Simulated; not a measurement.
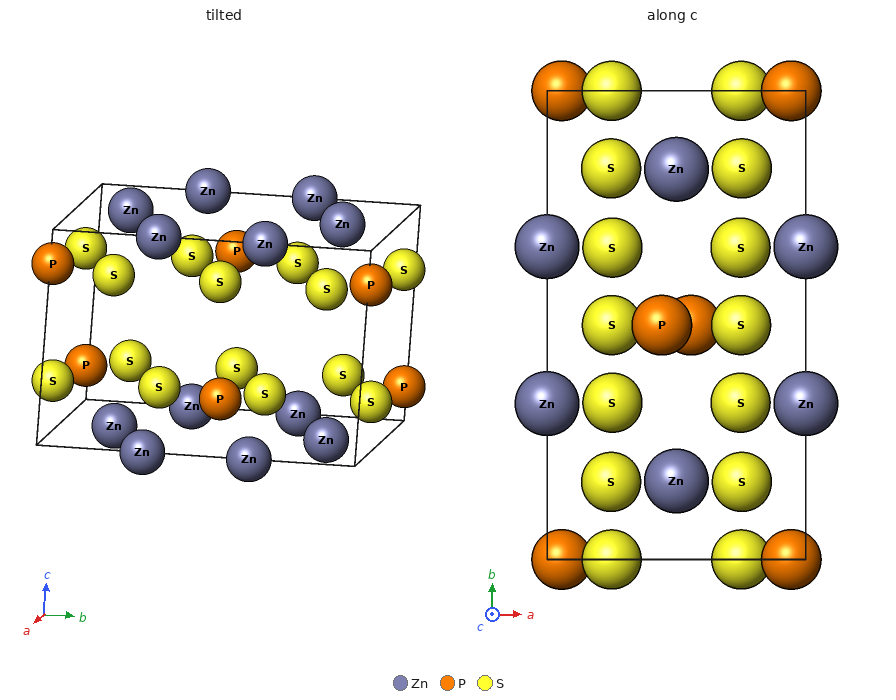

Spheres-only drawing of the structure, looking slightly off an axis and along the c axis. The lines enclose the conventional unit cell; boundary atoms appear with their images.

ZnPS3, space group C2/m (No. 12), a = 5.945 Å, b = 10.297 Å, c = 6.756 Å, α = 90.00°, β = 106.94°, γ = 90.00°. It goes back to a structure listed in the Materials Project. Earlier steps of the study may have refined or changed the cell and positions. A calculation with the program used it as input.

This one geometry was computed with an electronic-structure code (DFT, plane waves, PAW) at six levels of theory: r2SCAN, LDA, PBE0, HSE06, LC-wPBE and PBE.

Which level gives the highest pressure at this volume, and what does that say about its equilibrium volume?

Highest: PBE (2.9 GPa), which points to the largest equilibrium volume. Lowest, with the smallest volume: LDA (-2.3 GPa) and LC-wPBE (-2.2 GPa). Levels within 0.5 GPa of each other can't be told apart.

How does the band gap change with the level of theory?

LDA: a gap of 1.81 eV, indirect; PBE: a gap of 2.03 eV, indirect; r2SCAN: a gap of 2.53 eV, indirect; HSE06: a gap of 3.18 eV, indirect; PBE0: a gap of 3.87 eV, indirect; LC-wPBE: a gap of 8.41 eV, indirect.

Collect the results in a table.

| level | cutoff (eV) | k-mesh of the run's cell | gap (eV) | pressure (GPa) |
| --- | --- | --- | --- | --- |
| r2SCAN | 500 | 6×6×4 | 2.53 | 0.8 |
| LDA | 420 | 6×6×4 | 1.81 | -2.3 |
| PBE0 | 420 | 4×4×2 | 3.87 | 0.7 |
| HSE06 | 420 | 4×4×2 | 3.18 | 0.9 |
| LC-wPBE | 420 | 4×4×2 | 8.41 | -2.2 |
| PBE | 420 | 6×6×4 | 2.03 | 2.9 |

Gaps are taken on the k-mesh, the band path or extra points of each run.

Wall times with 10 atoms in the input: LDA single point, 9.3 s; PBE band structure, 12 s; r2SCAN single point, 19 s; LC-wPBE single point, 82 s; HSE06 single point, 2.2 min; PBE0 single point, 2.3 min. They ran on 4 threads of Arm Neoverse V1. Launch command: `dft run input.yaml --threads 4 --pin off --max-ram 7372MiB --backend cpu --events-out ev --progress --plain --runs-dir out`. Each time covers all that its run computed. The hosts were shared, and the program was a development build.
